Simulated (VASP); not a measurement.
**A series of single points on NiSi**

System: NiSi (P2₁3, 8 atoms in the cell).
Method: Kohn-Sham DFT of a periodic cell, PBE, VASP PAW PBE potentials, recommended, spin-polarised (VASP 6.6.1).

The 7 runs differ only in the geometry, by an even scaling of the cell at fixed fractional positions. The structure derives from a Materials Project entry.

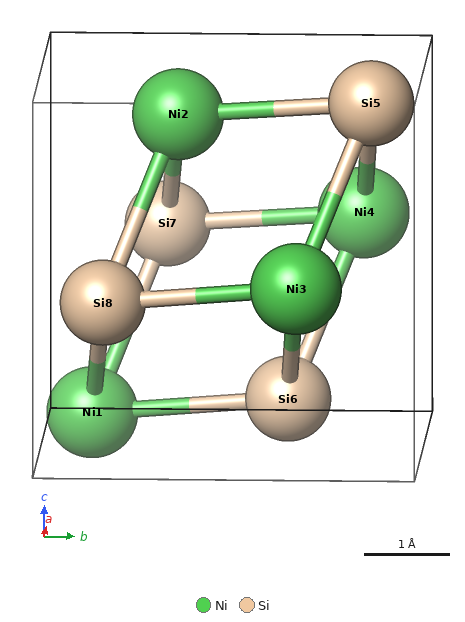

Figure 1. The structure of run 4 (ball-and-stick view of the cell of the calculation, seen at an oblique angle; atoms are numbered from 1 in the order of the input).

**INCAR of run 4**
```
PREC     = Accurate       # precision mode
ENCUT    = 520            # plane-wave cutoff, eV
EDIFF    = 1E-7           # SCF threshold, eV
ISMEAR   = -1             # smearing method
SIGMA    = 0.05           # smearing width, eV
LREAL    = False          # projectors in reciprocal space
LASPH    = True           # aspherical terms in the spheres
NELM     = 100            # most SCF steps
ALGO     = Normal         # electronic algorithm
ISIF     = 2              # what is computed and relaxed
LWAVE    = False          # write WAVECAR
LCHARG   = False          # write CHGCAR
ISPIN    = 2              # spin polarisation
MAGMOM   = 1 1 1 1 0 0 0 0 # initial moments
LORBIT   = 11             # projections on sites
LMAXMIX  = 4              # l up to which the mixer works
GGA      = PE             # functional
NBANDS   = 42             # bands
```

**KPOINTS of run 4**
```
Automatic mesh
0
Gamma
  6 6 6
```

**POSCAR of run 4**
```
SiNi
1.0
    4.5036940000      0.0000000000      0.0000000000
    0.0000000000      4.5036940000      0.0000000000
    0.0000000000      0.0000000000      4.5036940000
Ni Si
4 4
Direct
    0.1495040000      0.1495040000      0.1495040000
    0.6495040000      0.3504960000      0.8504960000
    0.8504960000      0.6495040000      0.3504960000
    0.3504960000      0.8504960000      0.6495040000
    0.8468300000      0.8468300000      0.8468300000
    0.3468300000      0.6531700000      0.1531700000
    0.1531700000      0.3468300000      0.6531700000
    0.6531700000      0.1531700000      0.3468300000
```

Command:
```bash
cat potpaw_PBE.64/Ni/POTCAR potpaw_PBE.64/Si/POTCAR > POTCAR
mpirun -np 1 vasp_std > vasp.out
```

Lattice vectors (Å) and fractional positions of run 4:
```
   4.503694    0.000000    0.000000
   0.000000    4.503694    0.000000
   0.000000    0.000000    4.503694
Ni  0.149504  0.149504  0.149504
Ni  0.649504  0.350496  0.850496
Ni  0.850496  0.649504  0.350496
Ni  0.350496  0.850496  0.649504
Si  0.846830  0.846830  0.846830
Si  0.346830  0.653170  0.153170
Si  0.153170  0.346830  0.653170
Si  0.653170  0.153170  0.346830
```

Run 6 has the same physical settings and fractional positions; its lattice vectors (Å) are:
```
   4.562960    0.000000    0.000000
   0.000000    4.562960    0.000000
   0.000000    0.000000    4.562960
```

**Results, with one run withheld**

| run | volume per atom (Å³) | free energy per atom, from the lowest run given (meV) | pressure (GPa) |
| --- | --- | --- | --- |
| 1 | 10.734 | 34.84 | 15.24 |
| 2 | 10.962 | 16.71 | 10.23 |
| 3 | 11.190 | 5.34 | 5.77 |
| 4 | 11.419 | 0.00 | 1.78 |
| 5 | 11.647 | 0.03 | −1.77 |
| 6 | 11.875 | ? | ? |
| 7 | 12.104 | 13.92 | −7.75 |

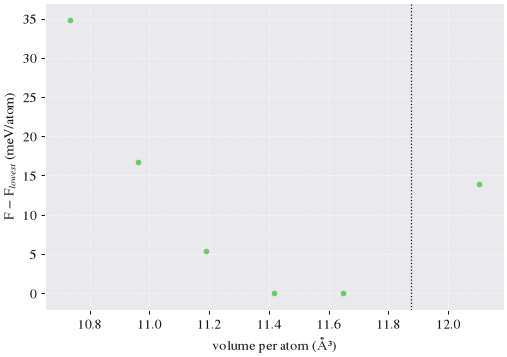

Figure 2. Free energy per atom of the runs given; the dotted line marks run 6.

Estimate the energy of run 6 from the others.

A cubic polynomial in V^(−2/3) (the Birch–Murnaghan form), fitted to the 6 runs given, misses them by at most 0.01 meV per atom. With x = V^(−2/3) − 0.19826 Å⁻², it reads F = 1.4417 + 1775.3 x + 3.8467e+05 x² + 8.7866e+05 x³ (meV per atom). At run 6 it gives 4.83 meV per atom, and the run itself gives 4.85. The slope of the fit gives a pressure −dF/dV of −4.92 GPa there, and the run prints −4.94 GPa. The fit has its minimum at 11.530 Å³ per atom, where V d²F/dV² gives 179 GPa. Cell shape and fractional positions are held, so this is the stiffness under even scaling; the relaxed bulk modulus wasn't computed.

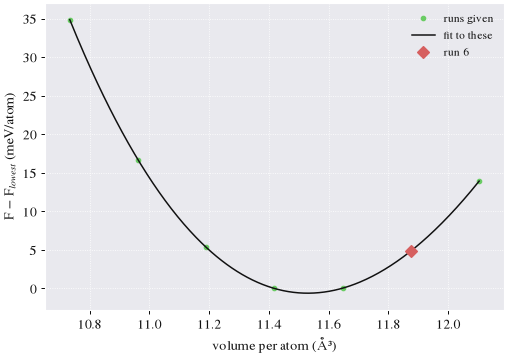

Figure 3. The fit and the withheld run.

**OSZICAR and lines of OUTCAR (run 6)**
```
N       E                     dE             d eps       ncg     rms          rms(c)
DAV:   1     0.368761963460E+03    0.36876E+03   -0.23494E+04  4032   0.157E+03
DAV:   2    -0.196602118339E+02   -0.38842E+03   -0.36770E+03  4032   0.342E+02
DAV:   3    -0.511848215024E+02   -0.31525E+02   -0.29821E+02  4594   0.112E+02
DAV:   4    -0.521764222451E+02   -0.99160E+00   -0.98373E+00  4806   0.184E+01
DAV:   5    -0.522070758116E+02   -0.30654E-01   -0.30630E-01  4912   0.306E+00    0.268E+01
DAV:   6    -0.601874305236E+02   -0.79804E+01   -0.83501E+01  4844   0.135E+02    0.346E+01
DAV:   7    -0.467813275310E+02    0.13406E+02   -0.32629E+01  4632   0.902E+01    0.551E+00
DAV:   8    -0.468752401459E+02   -0.93913E-01   -0.36530E+00  5872   0.136E+01    0.334E+00
DAV:   9    -0.467895033324E+02    0.85737E-01   -0.32083E-01  5262   0.679E+00    0.820E-01
DAV:  10    -0.467904551816E+02   -0.95185E-03   -0.10950E-02  4814   0.860E-01    0.487E-01
DAV:  11    -0.467895622123E+02    0.89297E-03   -0.62470E-04  5292   0.162E-01    0.235E-01
DAV:  12    -0.467893608593E+02    0.20135E-03   -0.81950E-04  5482   0.371E-01    0.750E-02
DAV:  13    -0.467893667910E+02   -0.59317E-05   -0.11485E-04  4658   0.938E-02    0.334E-02
DAV:  14    -0.467893601957E+02    0.65953E-05   -0.47030E-06  6224   0.225E-02    0.207E-02
DAV:  15    -0.467893544275E+02    0.57682E-05   -0.51783E-06  6126   0.240E-02    0.500E-03
DAV:  16    -0.467893543224E+02    0.10509E-06   -0.12936E-06  4668   0.743E-03    0.232E-03
DAV:  17    -0.467893545369E+02   -0.21445E-06   -0.51066E-08  2214   0.287E-03    0.740E-04
DAV:  18    -0.467893546539E+02   -0.11705E-06   -0.51740E-08  2210   0.121E-03    0.340E-04
DAV:  19    -0.467893546511E+02    0.28103E-08   -0.72635E-09  2194   0.755E-04
   1 F= -.46789355E+02 E0= -.46776779E+02  d E =-.251522E-01  mag=    -0.0000
[... from OUTCAR:]
  free energy    TOTEN  =       -46.78935465 eV
  energy without entropy =      -46.76420241  energy(sigma->0) =      -46.77677853
 E-fermi :  11.2468     XC(G=0): -12.3706     alpha+bet :-17.6397
  free  energy   TOTEN  =       -46.7893546511 eV
  energy  without entropy=      -46.7642024071  energy(sigma->0) =      -46.77677853
```

Wall-clock times with 8 atoms in the input: PBE equation of state (6 runs), 2.5 to 3.2 min each; PBE single point, 3.3 min. They ran on one MPI rank of Intel Xeon Platinum 8488C (Sapphire Rapids). Each time covers all that its run computed. The hosts were shared with other jobs, which can slow a run.
